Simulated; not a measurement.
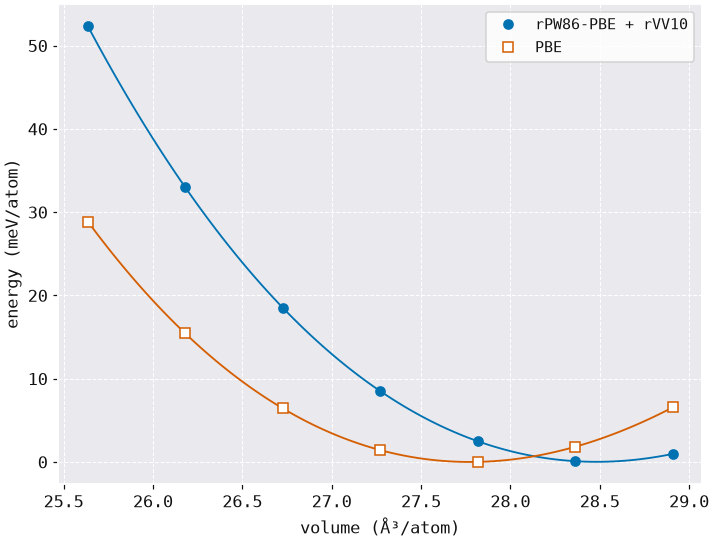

The figure shows the energy against volume, with one curve for each functional, for SnSe (space group Fm-3m).

How it was computed, with an electronic-structure code: plane-wave DFT, no spin polarisation; energies at scaled volumes of the given cell, shape and fractions fixed, counted from the fit's minimum, third-order Birch-Murnaghan fit. All runs: no spin polarisation.

k mesh 8×8×8; occupations Fermi–Dirac; smearing width 0.05 eV; potentials built-in PAW; wave cutoff 420 eV.

Settings that differ: rPW86-PBE + rVV10: density cutoff 2100 eV; PBE: density cutoff 1680 eV.

Order the curves by fitted equilibrium volume, smallest first.

PBE 27.774, rPW86-PBE + rVV10 28.482 Å³/atom.

Limits of the calculation: the functional was run on potentials made for another functional (rPW86-PBE + rVV10).

Run times: 16 timed runs behind this (inputs of 2 atoms) took 1.4 to 16 s of wall time each (median 1.8 s), on 1 to 2 threads of Arm Neoverse V1 or Intel Xeon at 2.3 GHz. The hosts were shared, so the times are rough. The program was a development build.
